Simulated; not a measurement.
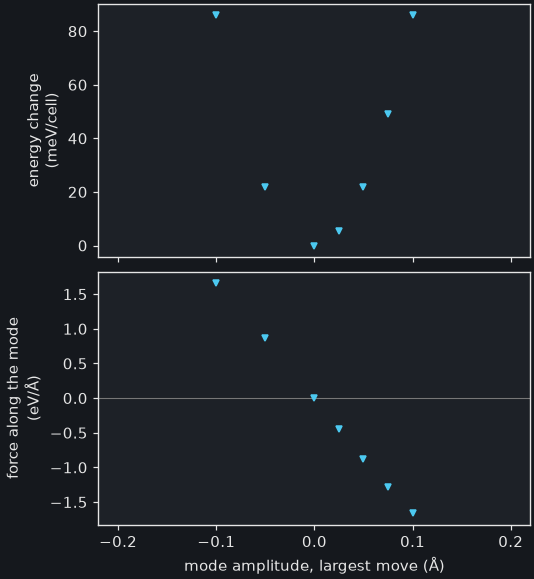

The picture above shows the energy change and force along the mode against mode amplitude for TiCo, space group Pm-3m (No. 221).

Starting cell:
```
CELL_PARAMETERS angstrom
2.93850 0.00000 0.00000
0.00000 2.93850 0.00000
0.00000 0.00000 2.93850
ATOMIC_POSITIONS crystal
Ti 0.00000 0.00000 0.00000
Co 0.50000 0.50000 0.50000
```

Displacement pattern for amplitude 1 (x, y, z for each atom, in the order of the cell):
```json
{"atom": "Ti1", "x": "0.00", "y": "1.00", "z": "0.00"}
{"atom": "Co2", "x": "0.00", "y": "-0.81", "z": "0.00"}
```

How it was computed, with an electronic-structure code: a normal mode of the cell frozen into a crystal at growing amplitude, by plane-wave density functional theory with PAW datasets, free energies less that of the undisturbed cell; scalar-relativistic. Level: PBEsol, collinear spin.

- wave cutoff: 420 eV
- k mesh: 20×20×20
- occupations: Gaussian
- smearing width: 0.15 eV
- k shift: (0, 0, 0) (mesh steps)
- start: relaxed

The points at mode amplitude −0.15, −0.05, 0.1 and 0.2 follow from computed ones by symmetry.

The points at mode amplitude −0.200 Å, −0.150 Å, 0.125 Å, 0.150 Å, 0.175 Å and 0.200 Å are left out of the plot. What values does the calculation give there?

| mode amplitude, largest move (Å) | energy change (meV/cell) | force along the mode (eV/Å) |
| --- | --- | --- |
| −0.200 | 307.3 | 2.68 |
| −0.150 | 184.4 | 2.24 |
| 0.125 | 131.5 | −1.98 |
| 0.150 | 184.4 | −2.24 |
| 0.175 | 243.2 | −2.45 |
| 0.200 | 307.3 | −2.68 |

Note: state may not be the lowest.

Cost: 9 of the runs behind this (PBEsol single point; inputs of 2 atoms) took 17 to 38 s of wall time each (median 34 s), on 1 to 2 threads of Intel Xeon 6975P-C (Granite Rapids). Launch command of the longest: `dft run input.yaml --threads 2 --pin off --max-ram 5120MiB --backend cpu --events-out ev --progress --plain --runs-dir out`. The hosts were shared, so the times are rough. The program was a development build.
